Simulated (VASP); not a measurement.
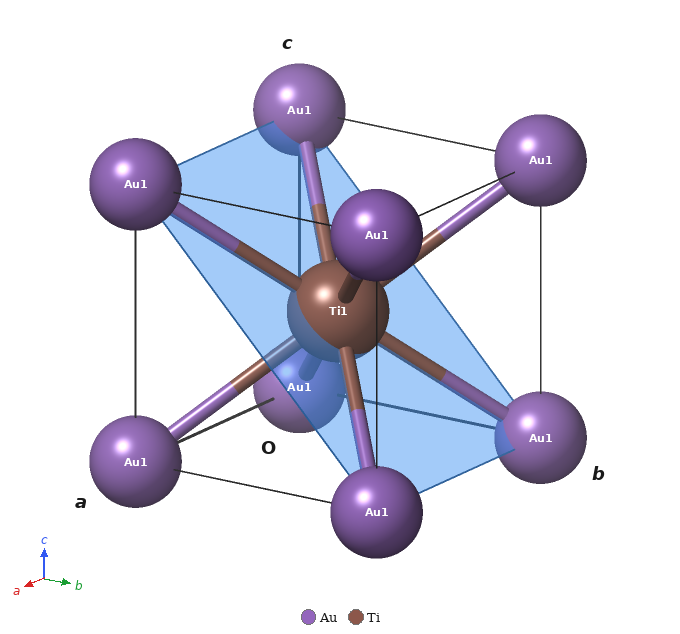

The shaded plane is a symmetry element of the crystal. Crystal: TiAu, an entry of the Crystallography Open Database, as set up for an electronic-structure calculation. All values are computed from the atomic coordinates in the standard setting (tolerance 0.002 Å).

a = 3.254 Å, b = 3.254 Å, c = 3.254 Å, α = 90.00°, β = 90.00°, γ = 90.00°.

```json
{"atom": "Au1", "x": "0.0000", "y": "0.0000", "z": "0.0000"}
{"atom": "Ti1", "x": "0.5000", "y": "0.5000", "z": "0.5000"}
```

### Is it a mirror or a glide plane, and what is the operation?

It is a mirror plane, parallel to (0 1 1), through (1/2, 1/2, 1/2): x, y, z → x, −z+1, −y+1.

### Onto which atom does it carry each atom (up to whole multiples of a, b and c)?

Au1 → Au1, Ti1 → Ti1.

### What is the crystal's space group?

Pm-3m (No. 221).

Timing: the PBE single point behind this (2 atoms in its input) needed 9.1 s of wall time on one MPI rank of Intel Xeon 6975P-C (Granite Rapids). Command: `mpirun -np 1 vasp_std > vasp.out`. The host was shared with other jobs, which can slow a run.
